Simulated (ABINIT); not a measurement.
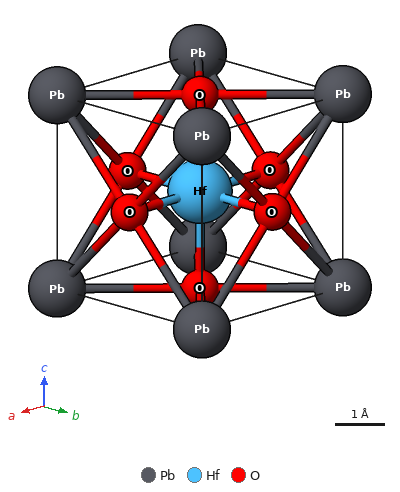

*The input geometry (ball-and-stick view of the cell of the calculation, seen at an oblique angle). An atom can appear more than once, as a periodic image.*

Geometry relaxation, with input and output: HfPbO3 (part 1 of 4)

System: HfPbO3 (Pm-3m, 5 atoms in the cell).
Method: Kohn-Sham DFT of a periodic cell, LDA, PseudoDojo NC SR LDA v0.4.1 standard, no spin polarisation (ABINIT 10.8.3).

The structure derives from a Materials Project entry.

## Output
```
.Version 10.8.3 of ABINIT
 Symmetries : space group Pm -3 m (#221); Bravais cP (primitive cubic)
================================================================================
 Values of the parameters that define the memory need of the present run
     intxc =       0    ionmov =       2      iscf =       7    lmnmax =       8
     lnmax =       8     mgfft =      50  mpssoang =       4    mqgrid =    3001
     natom =       5  nloc_mem =       1    nspden =       1   nspinor =       1
    nsppol =       1      nsym =      48    n1xccc =    2501    ntypat =       3
    occopt =       3   xclevel =       1
       mpw =        7993          nfft =      125000          nkpt =          10
================================================================================
================================================================================

--------------------------------------------------------------------------------
------------- Echo of variables that govern the present computation ------------
--------------------------------------------------------------------------------
 -outvars: echo values of preprocessed input variables --------
            acell      7.8527210114E+00  7.8527210114E+00  7.8527210114E+00 Bohr
              amu      2.07200000E+02  1.78490000E+02  1.59994000E+01
          chkprim           0
      chksymtnons           0
          dilatmx      1.08000000E+00
             ecut      4.20000000E+01 Hartree
           ecutsm      5.00000000E-01 Hartree
           ionmov           2
              ixc           7
         kptrlatt        5    0    0      0    5    0      0    0    5
          kptrlen      3.92636051E+01
            natom           5
            nband          27
            ngfft          50      50      50
             nkpt          10
            nstep          80
             nsym          48
            ntime          50
           ntypat           3
           occopt           3
          optcell           2
           prtden           0
        prtebands           0
           prteig           0
            prtwf           0
          spgroup         221
           tolmxf      2.00000000E-05
           tolsym      1.00000000E-06
           tolvrs      1.00000000E-12
           tsmear      1.83746611E-03 Hartree
            typat      1  2  3  3  3
           xangst      0.0000000000E+00  0.0000000000E+00  0.0000000000E+00
                       2.0777405000E+00  2.0777405000E+00  2.0777405000E+00
                       2.0777405000E+00  2.0777405000E+00  0.0000000000E+00
                       2.0777405000E+00  0.0000000000E+00  2.0777405000E+00
                       0.0000000000E+00  2.0777405000E+00  2.0777405000E+00
            xcart      0.0000000000E+00  0.0000000000E+00  0.0000000000E+00
                       3.9263605057E+00  3.9263605057E+00  3.9263605057E+00
                       3.9263605057E+00  3.9263605057E+00  0.0000000000E+00
                       3.9263605057E+00  0.0000000000E+00  3.9263605057E+00
                       0.0000000000E+00  3.9263605057E+00  3.9263605057E+00
             xred      0.0000000000E+00  0.0000000000E+00  0.0000000000E+00
                       5.0000000000E-01  5.0000000000E-01  5.0000000000E-01
                       5.0000000000E-01  5.0000000000E-01  0.0000000000E+00
                       5.0000000000E-01  0.0000000000E+00  5.0000000000E-01
                       0.0000000000E+00  5.0000000000E-01  5.0000000000E-01
            znucl       82.00000   72.00000    8.00000

================================================================================

 chkinp: Checking input parameters for consistency.

================================================================================
== DATASET  1 ==================================================================

--- !DatasetInfo
iteration_state: {dtset: 1, }
dimensions: {natom: 5, nkpt: 10, mband: 27, nsppol: 1, nspinor: 1, nspden: 1, mpw: 7993, }
cutoff_energies: {ecut:  42.0, pawecutdg:  -1.0, }
electrons: {nelect:   4.40000000E+01, charge:   0.00000000E+00, occopt:   3.00000000E+00, tsmear:   1.83746611E-03, }
meta: {optdriver: 0, ionmov: 2, optcell: 2, iscf: 7, paral_kgb: 0, }
...

 Exchange-correlation functional for the present dataset will be:
  LDA: Perdew-Wang 92 LSD fit to Ceperley-Alder data - ixc=7
  J.P.Perdew and Y.Wang, PRB 45, 13244 (1992)

 Real(R)+Recip(G) space primitive vectors, cartesian coordinates (Bohr,Bohr^-1):
 R(1)=  7.8527210  0.0000000  0.0000000  G(1)=  0.1273444  0.0000000  0.0000000
 R(2)=  0.0000000  7.8527210  0.0000000  G(2)=  0.0000000  0.1273444  0.0000000
 R(3)=  0.0000000  0.0000000  7.8527210  G(3)=  0.0000000  0.0000000  0.1273444
 Unit cell volume ucvol=  4.8423983E+02 bohr^3
 Angles (23,13,12)=  9.00000000E+01  9.00000000E+01  9.00000000E+01 degrees

 getcut: wavevector=  0.0000  0.0000  0.0000  ngfft=  50  50  50
         ecut(hartree)=     48.989   => boxcut(ratio)=   2.02086

--- Pseudopotential description ------------------------------------------------
- pspini: atom type   1  psp file is ./Pb.upf
  82.00000  14.00000  180309                  znucl, zion, pspdat
12 -1012 2 -1 1638                            pspcod,pspxc,lmax,lloc,mmax
     nproj     2     2     2     0

- pspini: atom type   2  psp file is ./Hf.upf
  72.00000  12.00000  180309                  znucl, zion, pspdat
12 -1012 3 -1 1618                            pspcod,pspxc,lmax,lloc,mmax
     nproj     2     2     2     2

- pspini: atom type   3  psp file is ./O.upf
   8.00000   6.00000  201201                  znucl, zion, pspdat
12 -1012 2 -1 926                             pspcod,pspxc,lmax,lloc,mmax
     nproj     2     2     1     0

   3.73588695E+03                                ecore*ucvol(ha*bohr**3)
--------------------------------------------------------------------------------

================================================================================

=== [ionmov= 2] Broyden-Fletcher-Goldfarb-Shanno method (forces)
================================================================================

--- Iteration: ( 1/50) Internal Cycle: (1/1)
--------------------------------------------------------------------------------

---SELF-CONSISTENT-FIELD CONVERGENCE--------------------------------------------

--- !BeginCycle
iteration_state: {dtset: 1, itime: 1, icycle: 1, }
solver: {iscf: 7, nstep: 80, nline: 4, wfoptalg: 0, }
tolerances: {tolvrs: 1.00E-12, }
...

     iter   Etot(hartree)      deltaE(h)  residm     vres2
 ETOT  1  -175.77018107435    -1.758E+02 1.915E-01 2.107E+03
 ETOT  2  -175.78461241344    -1.443E-02 1.728E-02 2.362E+03
 ETOT  3  -176.43312201611    -6.485E-01 1.370E-02 1.835E+02
 ETOT  4  -176.46819621398    -3.507E-02 2.426E-03 1.314E+00
 ETOT  5  -176.46846996326    -2.737E-04 1.163E-03 5.151E-02
 ETOT  6  -176.46847672726    -6.764E-06 1.271E-03 6.190E-04
 ETOT  7  -176.46847678009    -5.282E-08 2.053E-03 2.945E-04
 ETOT  8  -176.46847683445    -5.437E-08 1.503E-03 2.962E-05
 ETOT  9  -176.46847684030    -5.842E-09 1.957E-03 9.605E-07
 ETOT 10  -176.46847684048    -1.815E-10 1.015E-03 3.109E-09
 ETOT 11  -176.46847684048    -5.087E-12 1.108E-03 1.020E-10
 ETOT 12  -176.46847684048    -1.052E-12 4.698E-04 3.318E-12
 ETOT 13  -176.46847684049    -4.633E-12 4.731E-04 8.275E-13

 At SCF step   13       vres2   =  8.28E-13 < tolvrs=  1.00E-12 =>converged.

 Cartesian components of stress tensor (hartree/bohr^3)
  sigma(1 1)=  3.84378259E-04  sigma(3 2)=  0.00000000E+00
  sigma(2 2)=  3.84378259E-04  sigma(3 1)=  0.00000000E+00
  sigma(3 3)=  3.84378259E-04  sigma(2 1)=  0.00000000E+00

--- !ResultsGS
iteration_state: {dtset: 1, itime: 1, icycle: 1, }
comment   : Summary of ground state results
lattice_vectors:
- [  7.8527210,   0.0000000,   0.0000000, ]
- [  0.0000000,   7.8527210,   0.0000000, ]
- [  0.0000000,   0.0000000,   7.8527210, ]
lattice_lengths: [   7.85272,    7.85272,    7.85272, ]
lattice_angles: [ 90.000,  90.000,  90.000, ] # degrees, (23, 13, 12)
lattice_volume:   4.8423983E+02
convergence: {deltae: -4.633E-12, res2:  8.275E-13, residm:  4.731E-04, diffor: null, }
etotal    :  -1.76468477E+02
entropy   :   0.00000000E+00
fermie    :   2.15275340E-01
cartesian_stress_tensor: # hartree/bohr^3
- [  3.84378259E-04,   0.00000000E+00,   0.00000000E+00, ]
- [  0.00000000E+00,   3.84378259E-04,   0.00000000E+00, ]
- [  0.00000000E+00,   0.00000000E+00,   3.84378259E-04, ]
pressure_GPa:  -1.1309E+01
xred      :
- [  0.0000E+00,   0.0000E+00,   0.0000E+00, Pb]
- [  5.0000E-01,   5.0000E-01,   5.0000E-01, Hf]
- [  5.0000E-01,   5.0000E-01,   0.0000E+00,  O]
- [  5.0000E-01,   0.0000E+00,   5.0000E-01,  O]
- [  0.0000E+00,   5.0000E-01,   5.0000E-01,  O]
cartesian_forces: # hartree/bohr
- [ -0.00000000E+00,  -0.00000000E+00,  -0.00000000E+00, ]
- [ -0.00000000E+00,  -0.00000000E+00,  -0.00000000E+00, ]
- [ -0.00000000E+00,  -0.00000000E+00,  -0.00000000E+00, ]
- [ -0.00000000E+00,  -0.00000000E+00,  -0.00000000E+00, ]
- [ -0.00000000E+00,  -0.00000000E+00,  -0.00000000E+00, ]
force_length_stats: {min:   0.00000000E+00, max:   0.00000000E+00, mean:   0.00000000E+00, }
...

 Integrated electronic density in atomic spheres:
 ------------------------------------------------
 Atom  Sphere_radius  Integrated_density
    1        2.00000         10.04049174
    2        2.00000          8.37581654
    3        2.00000          6.18970971
    4        2.00000          6.18970971
    5        2.00000          6.18970971

---OUTPUT-----------------------------------------------------------------------

 Cartesian coordinates (xcart) [bohr]
  0.00000000000000E+00  0.00000000000000E+00  0.00000000000000E+00
  3.92636050570670E+00  3.92636050570670E+00  3.92636050570670E+00
  3.92636050570670E+00  3.92636050570670E+00  0.00000000000000E+00
  3.92636050570670E+00  0.00000000000000E+00  3.92636050570670E+00
  0.00000000000000E+00  3.92636050570670E+00  3.92636050570670E+00
 Reduced coordinates (xred)
  0.00000000000000E+00  0.00000000000000E+00  0.00000000000000E+00
  5.00000000000000E-01  5.00000000000000E-01  5.00000000000000E-01
  5.00000000000000E-01  5.00000000000000E-01  0.00000000000000E+00
  5.00000000000000E-01  0.00000000000000E+00  5.00000000000000E-01
  0.00000000000000E+00  5.00000000000000E-01  5.00000000000000E-01
 Cartesian forces (fcart) [Ha/bohr]; max,rms= 0.00000E+00 0.00000E+00 (free atoms)
 -0.00000000000000E+00 -0.00000000000000E+00 -0.00000000000000E+00
 -0.00000000000000E+00 -0.00000000000000E+00 -0.00000000000000E+00
 -0.00000000000000E+00 -0.00000000000000E+00 -0.00000000000000E+00
 -0.00000000000000E+00 -0.00000000000000E+00 -0.00000000000000E+00
 -0.00000000000000E+00 -0.00000000000000E+00 -0.00000000000000E+00
 Gradient of E wrt nuclear positions in reduced coordinates (gred)
  0.00000000000000E+00  0.00000000000000E+00  0.00000000000000E+00
  0.00000000000000E+00  0.00000000000000E+00  0.00000000000000E+00
  0.00000000000000E+00  0.00000000000000E+00  0.00000000000000E+00
  0.00000000000000E+00  0.00000000000000E+00  0.00000000000000E+00
  0.00000000000000E+00  0.00000000000000E+00  0.00000000000000E+00
 Scale of Primitive Cell (acell) [bohr]
  7.85272101141340E+00  7.85272101141340E+00  7.85272101141340E+00
 Real space primitive translations (rprimd) [bohr]
  7.85272101141340E+00  0.00000000000000E+00  0.00000000000000E+00
  0.00000000000000E+00  7.85272101141340E+00  0.00000000000000E+00
  0.00000000000000E+00  0.00000000000000E+00  7.85272101141340E+00
 Unitary Cell Volume (ucvol) [Bohr^3]=  4.84239825959530E+02
 Angles (23,13,12)= [degrees]
  9.00000000000000E+01  9.00000000000000E+01  9.00000000000000E+01
 Lengths [Bohr]
  7.85272101141340E+00  7.85272101141340E+00  7.85272101141340E+00
 Stress tensor in cartesian coordinates (strten) [Ha/bohr^3]
  3.84378259289955E-04  0.00000000000000E+00  0.00000000000000E+00
  0.00000000000000E+00  3.84378259289955E-04  0.00000000000000E+00
  0.00000000000000E+00  0.00000000000000E+00  3.84378259289952E-04
 Total energy (etotal) [Ha]= -1.76468476840488E+02

--- Iteration: ( 2/50) Internal Cycle: (1/1)
--------------------------------------------------------------------------------

---SELF-CONSISTENT-FIELD CONVERGENCE--------------------------------------------

--- !BeginCycle
iteration_state: {dtset: 1, itime: 2, icycle: 1, }
solver: {iscf: 7, nstep: 80, nline: 4, wfoptalg: 0, }
tolerances: {tolvrs: 1.00E-12, }
...

     iter   Etot(hartree)      deltaE(h)  residm     vres2
 ETOT  1  -176.44271673603    -1.764E+02 3.838E-02 2.049E+02
 ETOT  2  -176.42126761482     2.145E-02 6.825E-04 1.961E+02
 ETOT  3  -176.47094167280    -4.967E-02 9.771E-04 1.092E+01
 ETOT  4  -176.47333908194    -2.397E-03 1.789E-04 1.169E-01
 ETOT  5  -176.47336418325    -2.510E-05 1.544E-04 4.487E-03
 ETOT  6  -176.47336472368    -5.404E-07 5.928E-05 1.331E-04
 ETOT  7  -176.47336474357    -1.989E-08 6.182E-05 3.952E-06
 ETOT  8  -176.47336474441    -8.335E-10 1.919E-05 5.147E-08
 ETOT  9  -176.47336474441    -2.757E-12 2.863E-05 1.211E-09
 ETOT 10  -176.47336474441     7.674E-13 9.733E-06 2.299E-11
 ETOT 11  -176.47336474441    -4.235E-12 1.345E-05 2.056E-12
 ETOT 12  -176.47336474441     1.364E-12 8.370E-06 1.697E-14

 At SCF step   12       vres2   =  1.70E-14 < tolvrs=  1.00E-12 =>converged.

 Cartesian components of stress tensor (hartree/bohr^3)
  sigma(1 1)=  1.99915231E-04  sigma(3 2)=  0.00000000E+00
  sigma(2 2)=  1.99915231E-04  sigma(3 1)=  0.00000000E+00
  sigma(3 3)=  1.99915231E-04  sigma(2 1)=  0.00000000E+00
```

Cost: the LDA cell relaxation behind this (5 atoms in its input) took 6.5 min of wall time on one thread of Arm Neoverse V2. Command: `abinit run.abi > log 2>&1`. The host was shared with other jobs, which can slow a run.
